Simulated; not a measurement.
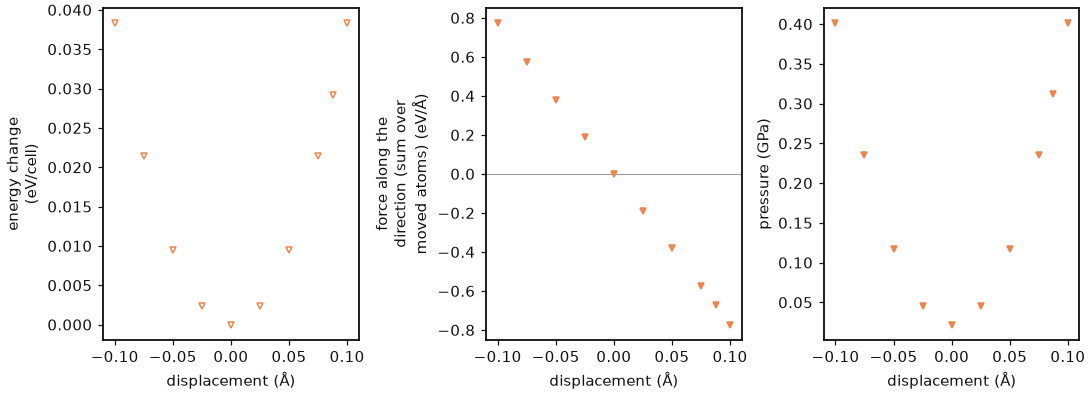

Figure. Energy change, force along the direction (sum over moved atoms) and pressure against displacement for Al₂Cu, space group Fm-3m (No. 225).

The points at displacement −0.075, −0.025, 0.05 and 0.1 follow from computed ones by symmetry.

The energy rises on both sides of the starting structure, which is therefore a minimum along this path. The energy change is 0.0383 eV/cell at displacement −0.1000 Å and 0.0383 eV/cell at 0.1000 Å; the lowest computed point is at displacement 0.0000 Å (0.0000 eV/cell), in a single well. The force along the direction (sum over moved atoms) falls from 0.77 eV/Å at displacement −0.1000 Å to −0.77 eV/Å at 0.1000 Å, and changes sign near 0.000 Å. The pressure goes from 0.401 GPa at displacement −0.1000 Å to 0.401 GPa at 0.1000 Å, not monotonically, with a low of 0.022 GPa at 0.0000 Å. The harmonic force constant k (E = k x²/2 near the start) is 7.58 eV/Å².

How it was computed, with an electronic-structure code: all atoms of one element of a crystal moved along a line, all else fixed, by plane-wave density functional theory with PAW datasets, free energies less that of the undisturbed cell, pressure positive in compression; scalar-relativistic. Level: PBEsol, no spin polarisation.

- wave cutoff: 420 eV
- k mesh: 16×16×16
- occupations: Gaussian
- smearing width: 0.15 eV
- k shift: (0, 0, 0) (mesh steps)
- start: relaxed
- moved element: Cu
- direction: (0, −0.8165, −0.5773) (Cartesian unit vector)

Structure:
```
CELL_PARAMETERS angstrom
-2.02463 2.02463 2.86301
2.02463 -2.02463 2.86301
2.02463 2.02463 -2.86301
ATOMIC_POSITIONS crystal
Al 0.75000 0.25000 0.50000
Al 0.25000 0.75000 0.50000
Cu 0.50000 0.50000 0.00000
```

Cost: 5 of the runs behind this (PBEsol single point; inputs of 3 atoms) took 5.9 to 21 s of wall time each (median 20 s), on one thread of AMD EPYC 9R45 (Zen 5). Launch command: `dft run input.yaml --threads 1 --pin off --max-ram 2560MiB --backend cpu --events-out ev --progress --plain --runs-dir out`. The hosts were shared with other jobs. The program was a development build.
